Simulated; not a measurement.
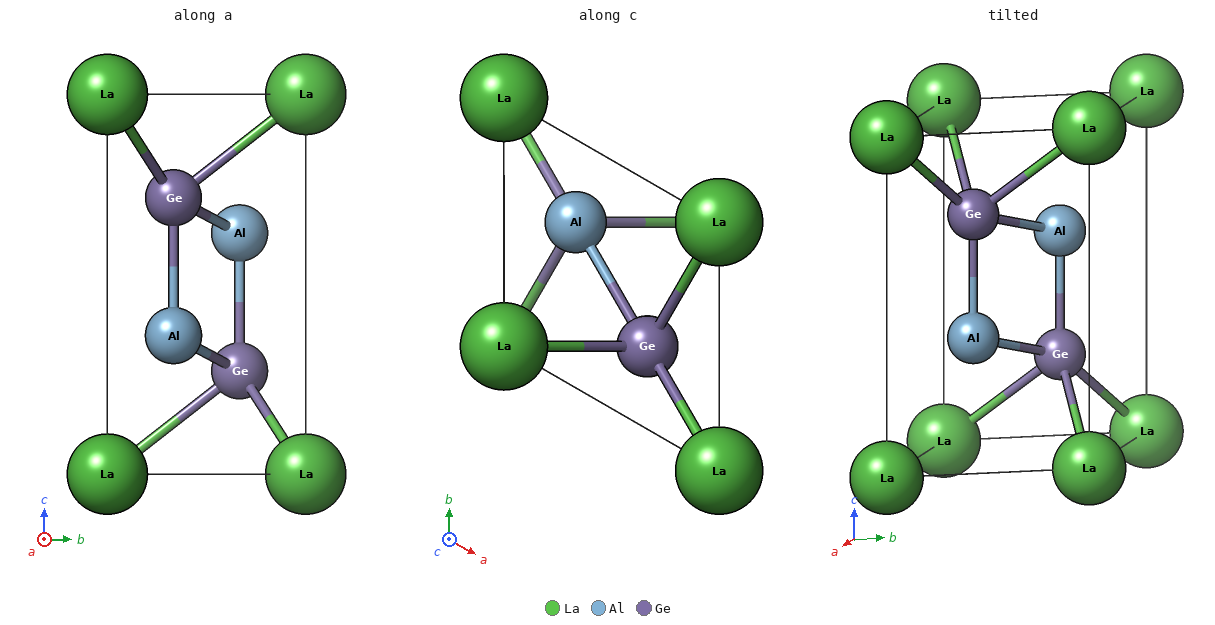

View along the a axis, along the c axis and slightly off an axis, drawn as a ball-and-stick model. One conventional unit cell is framed, with atoms on its boundary repeated. Cell: a = 4.247 Å, b = 4.247 Å, c = 7.042 Å, α = 90.00°, β = 90.00°, γ = 120.00°.

The stoichiometry is LaAl2Ge2. Space group P-3m1 (No. 164), lattice primitive hexagonal. The arrangement is known as CaAl₂Si₂ type. Atoms per cell: 5 (1 La, 2 Al, 2 Ge). Around each La lie six Ge in an octahedral arrangement at about 3.1 Å. Each Al atom is coordinated by four Ge in a distorted tetrahedral arrangement at about 2.5 Å. Each Ge has four Al and three La (about 2.5 Å to Al, 3.1 Å to La). The bonds build a three-dimensional framework.

The initial geometry was a structure based on an entry of the Crystallography Open Database. It was relaxed at fixed volume with DFT r2SCAN, scalar-relativistic, plane waves, PAW.

The r2SCAN fixed-volume relaxation behind this (5 atoms in its input) took 14 s of wall time on 4 threads of Arm Neoverse V1, with a peak memory of 0.74 GiB. The host was shared, and the program was a development build.
